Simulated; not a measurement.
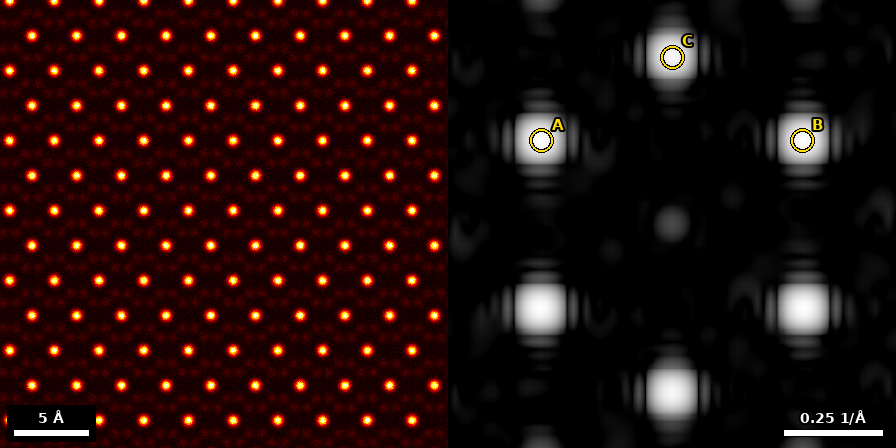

Dark-field STEM-like image of ZrSiO4 (I4_1/amd, No. 141) along [110]. Simulated incoherent Z contrast: every atom adds Z^1.6 spread by a probe of 0.52 Å full width; channelling and multiple scattering are left out. Shot noise was added. Model: the geometry relaxed with DFT, PAW plane waves, r2scan.

The right panel is the modulus of the image's Fourier transform on a logarithmic scale.

a = 6.624 Å, b = 6.624 Å, c = 5.988 Å, α = 90.00°, β = 90.00°, γ = 90.00°

### Index the marked spots and give their plane spacings (the zone axis points at the viewer; indices equivalent by symmetry, or all signs reversed, are as good).

A: (1 -1 -2), d = 2.52 Å; B: (1 -1 2), d = 2.52 Å; C: (2 -2 0), d = 2.34 Å. A and B enclose 115°, and every spot obeys the zone law hu + kv + lw = 0 for [110].

The run behind this (12 atoms in its input) took 99 s (wall time) on 2 threads of Arm Neoverse V1. The host was shared, so the time is rough. The program was a development build.
